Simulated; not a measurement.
**Rh: 9 runs along one coordinate**

System: Rh (2 atoms in the cell).
Method: DFT r2SCAN, scalar-relativistic, plane waves, PAW, no spin polarisation.

The 9 runs differ only in the geometry, by a strain of the cell at fixed fractional positions. Against run 5, the strain is εxx = η. The structure derives from a Materials Project entry.

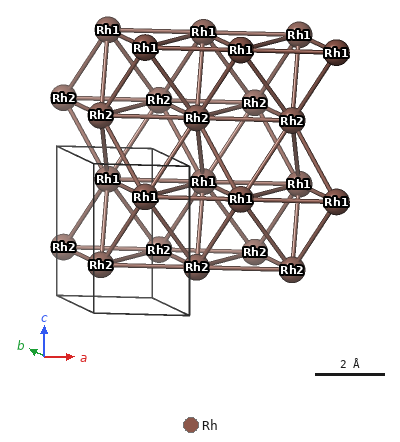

Figure 1. The structure of run 5 (ball-and-stick view of the cell of the calculation, repeated 3 × 2 × 2, seen slightly off an axis; atoms are numbered from 1 in the order of the input).

**Input of run 5**
```yaml
crystal:
  lattice:
    - [2.7992535183, 0.0, 0.0]
    - [-1.3996267591, 2.3650972278, 0.0]
    - [0.0, 0.0, 4.428489]
  atoms:
    - { symbol: Rh, position: [0.6666666667, 0.3333333333, 0.75] }
    - { symbol: Rh, position: [0.3333333333, 0.6666666667, 0.25] }
basis:
  ecutwfc: 500
kpoints:
  mp_grid: { grid: [18, 18, 12] }
hamiltonian:
  xc: r2scan
scf:
  occupations: { method: gaussian, width: 0.15 }
output:
  forces: true
  stress: true
  eigenvalues: true
```

Command:
```bash
dft run input.yaml --threads 1 --pin off --max-ram 2560MiB --backend cpu --events-out ev --progress --plain --runs-dir out
```

Run 7 differs from it as follows:
```diff
-    - [2.7992535183, 0.0, 0.0]
-    - [-1.3996267591, 2.3650972278, 0.0]
+    - [2.9358024704, 0.0, 0.0]
+    - [-1.4679012352, 2.3650972278, 0.0]
```

**Results, with one run withheld**

| run | strain parameter η (%) | free energy per atom, from the lowest run given (meV) | pressure (GPa) |
| --- | --- | --- | --- |
| 1 | −12.1951 | 187.07 | 26.66 |
| 2 | −9.7561 | 80.07 | 14.46 |
| 3 | −7.3171 | 21.14 | 4.62 |
| 4 | −4.8780 | 0.00 | −3.29 |
| 5 | 0.0000 | 38.29 | −14.73 |
| 6 | 2.4390 | 84.74 | −18.81 |
| 7 | 4.8780 | ? | ? |
| 8 | 6.0976 | 174.35 | −23.43 |
| 9 | 7.3171 | 207.56 | −24.67 |

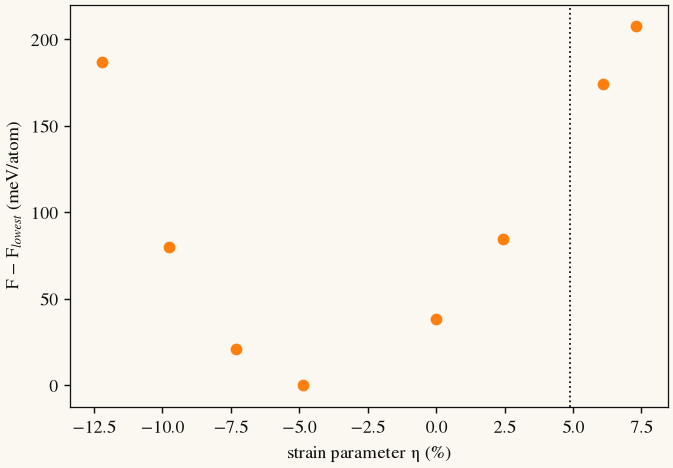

Figure 2. Free energy per atom of the runs given; the dotted line marks run 7.

What should run 7 give?

A cubic polynomial in the coordinate, fitted to the 8 runs given, misses them by at most 1.75 meV per atom. With x = η + 2.2866, it reads F = 7.4607 + 9.0285 x + 1.9625 x² − 0.077516 x³ (meV per atom). At run 7 it gives 144.38 meV per atom, and the run itself gives 142.53. The fit has its minimum at η = −4.3376 %. So low a polynomial doesn't follow these energies more closely.

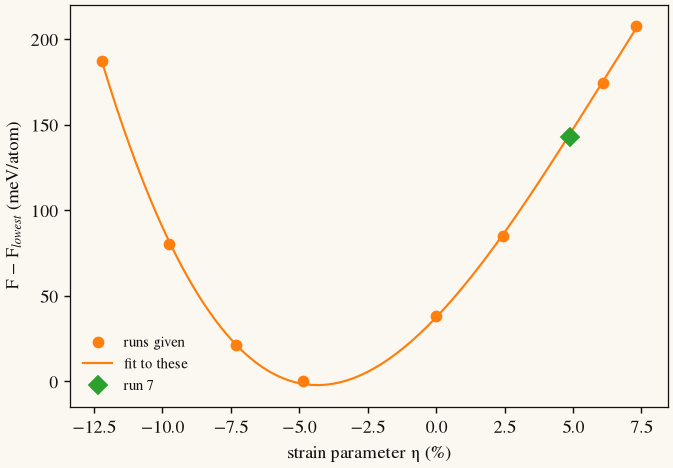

Figure 3. The fit and the withheld run.

**Output, shortened to warnings, some set-up lines, iterations and results (run 7)**
```
Basis set: ecut = 500 eV, 769 PW (Γ), exchange–correlation on 96×96×144 points (64 copies of the dense FFT grid, shifted against one another)
Symmetry: 8 space group operations
k-points: 637 of 3888
Initial density: superposition of atomic densities (neutral atoms: chi_scale 0, normalization atom), corrected by the library's trained network
[...]
SCF iter   1: F=—  HF=-12830.149070 eV  |F-HF|=—  |Δ(HF+E_count)|=         —  Δρ=1.06e-2  dr2=9.29e-3  dr2_τ=8.75e-3  ethr=1.77e-3  ⟨swp⟩=4.8  Hψ=51506  notcnv=0
SCF iter   2: F=—  HF=-12830.166591 eV  |F-HF|=—  |Δ(HF+E_count)|=   1.75e-2  Δρ=6.24e-3  dr2=3.87e-3  dr2_τ=4.87e-4  ethr=2.73e-5  ⟨swp⟩=2.0  Hψ=24234  notcnv=0
SCF iter   3: F=—  HF=-12830.168770 eV  |F-HF|=—  |Δ(HF+E_count)|=   2.18e-3  Δρ=7.73e-4  dr2=1.57e-4  dr2_τ=3.80e-5  ethr=1.14e-5  ⟨swp⟩=2.0  Hψ=19117  notcnv=0
SCF iter   4: F=—  HF=-12830.168832 eV  |F-HF|=—  |Δ(HF+E_count)|=   6.27e-5  Δρ=4.78e-4  dr2=4.33e-5  dr2_τ=9.40e-6  ethr=4.62e-7  ⟨swp⟩=2.0  Hψ=24334  notcnv=0
SCF iter   5: F=—  HF=-12830.168837 eV  |F-HF|=—  |Δ(HF+E_count)|=   4.63e-6  Δρ=1.82e-4  dr2=3.24e-6  dr2_τ=4.97e-7  ethr=1.27e-7  ⟨swp⟩=2.3  Hψ=21301  notcnv=0
SCF iter   6: F=—  HF=-12830.168846 eV  |F-HF|=—  |Δ(HF+E_count)|=   8.99e-6  Δρ=5.87e-5  dr2=5.11e-7  dr2_τ=3.83e-8  ethr=9.53e-9  ⟨swp⟩=2.3  Hψ=21627  notcnv=0
SCF iter   7: F=-12830.168847 eV  HF=-12830.168846 eV  |F-HF|=4.40e-8  |Δ(HF+E_count)|=   5.07e-7  Δρ=1.14e-5  dr2=1.68e-8  dr2_τ=3.64e-9  ethr=2.94e-10  ⟨swp⟩=5.5  Hψ=59590  …
SCF 1 converged in 7 iterations: F = -12830.168847 eV  dr2 = 1.68e-8
SCF converged after 7 iterations
Free energy (F): -12830.168847 eV
Harris-Foulkes:  -12830.168846 eV  (|F-HF|=4.40e-8)
Internal energy: -12830.124039 eV  (E = F + TS)
E sigma→0 (E₀):  -12830.146443 eV
Entropy (-TS):   -0.044808 eV (-22.404 meV/atom)
Fermi energy:    19.263590 eV
--- Per-component energies (eV) ---
  E_band       = -293.529999
  E_kinetic    = 1140.041274
  E_local      = -3408.478828  (includes V_loc(G=0)·N_el)
  E_nonlocal   = 711.699703
  E_hartree    = 1197.249858
  E_xc         = -430.657978
  E_vxc        = -623.880019  (∫ρ·V_xc dr)
  E_paw        = -7208.537418  (= ΣΔE_a)
  E_vpaw       = -549.711895  (= ΣTr[D̂ρ^β])
  E_aug_tail   = 0.001323  (compensation charges beyond the density's cutoff)
  E_vtau       = 42.301907  (kinetic-family band-sum trace: ∫τ·v_τ [+ j·A + Jᵃ·Aᵃ] dr)
  E_ewald      = -4830.702054
  E_core_change = -0.739919  (= ΣΔE_core)
  E_smearing   = -0.044808  (= −TS)
  E_closure    = 0.000000  (closes the sum)
  Σ components = -12830.168847   (vs F -12830.168847, Δ=0.00e0)
--- Forces (eV/Å), atoms counted from 1 ---
  atom   1  Rh    -0.00000000     0.10727676     0.00000000
  atom   2  Rh     0.00000000    -0.10727676    -0.00000000
  max |Σ_I F_I| component: 0.00e0 eV/Å
--- Stress (GPa, compression-positive) ---
      -27.786833       0.000000      -0.000000
        0.000000     -17.692786       0.000000
       -0.000000       0.000000     -20.693877
  P = ⅓ Tr σ = -22.0578 GPa (-220.578 kbar)
```

Run times: 9 timed runs behind this (r2SCAN single point; inputs of 2 atoms) needed 36 to 43 s of wall time each (median 42 s), on one thread of Arm Neoverse V2. The hosts were shared, so the times are rough. The program was a development build.
